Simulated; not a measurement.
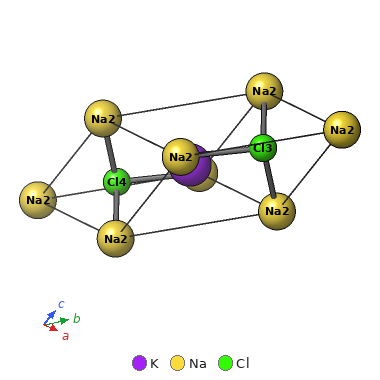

The system is KNaCl₂ (R-3m, No. 166; 4 atoms in the cell); the picture shows the reference structure. The cell is strained homogeneously, by one strain along x and y and another along z, with fractional coordinates fixed (x along [1 0 0], z along [0 0 1] of the conventional cell). The first coordinate is: strain along x and y; the second: strain along z. The grid has 5 × 5 points. Energies are in meV/atom, from the unstrained cell. The reference cell is the one listed in the database, not relaxed at this level. The calculation used DFT PBE, scalar-relativistic, plane waves, PAW. Settings: cutoff 420 eV, k-mesh 6×6×6, gaussian smearing 0.05 eV, no spin polarisation.

Its coordinates:

```xyz
4
Lattice="2.0863 1.2045 6.9495 -2.0863 1.2045 6.9495 0.0000 -2.4091 6.9495" Properties=species:S:1:pos:R:3 pbc="T T T"
K     0.0000    0.0000   10.4242
Na    0.0000    0.0000    0.0000
Cl    0.0000    0.0000   15.4376
Cl    0.0000    0.0000    5.4109
```

Range: strain along x and y from −5.0 to 5.0 %; strain along z from −5.0 to 5.0 %.

> Predict the map.

The lowest grid point is at strain along x and y = 2.5 %, strain along z = 0.0 %, −4.0 meV/atom from the unstrained cell. It is the only kind of minimum in the scanned range. The highest grid point, strain along x and y = −5.0 %, strain along z = −5.0 %, lies 82.8 meV/atom above the lowest. Round the minimum the valley is somewhat tilted: raising strain along x and y shifts the best value of strain along z downwards (coupling k₁₂/√(k₁₁k₂₂) about 0.5). The gap on the k-mesh is 4.9 eV at the lowest point and runs from 4.6 to 5.7 eV over the map.

```csv
"strain along z ↓, strain along x and y →",−5.0,−2.5,0.0,2.5,5.0
5.0,26.6,7.5,−0.4,1.2,10.6
2.5,31.8,8.9,−2.1,−3.1,4.4
0.0,42.0,14.6,0.0,−4.0,1.1
−2.5,57.5,25.0,6.1,−1.3,0.8
−5.0,78.8,40.4,16.5,5.0,3.7
```

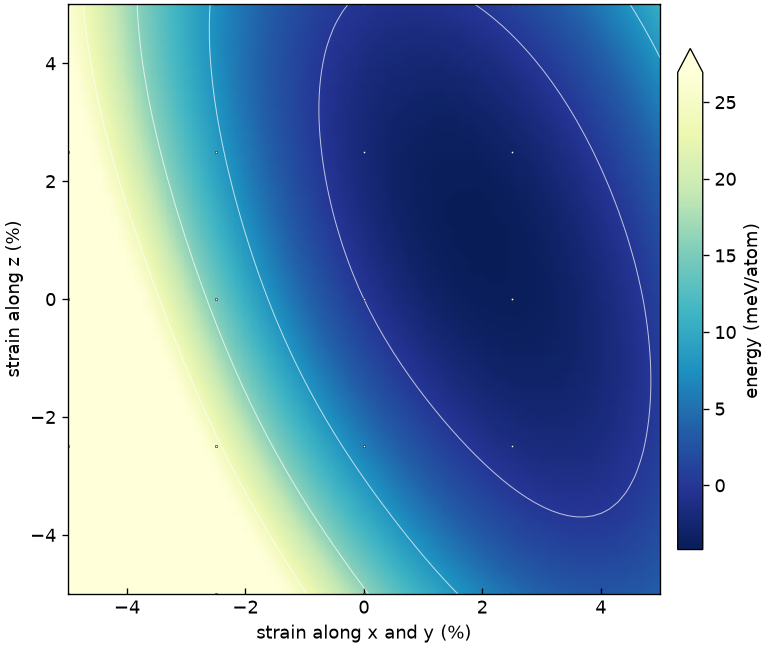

The picture shows a smooth colour map with a few white contour lines, dots at the grid points, one colour for all values above the top of the scale. Between grid points the surface is interpolated.
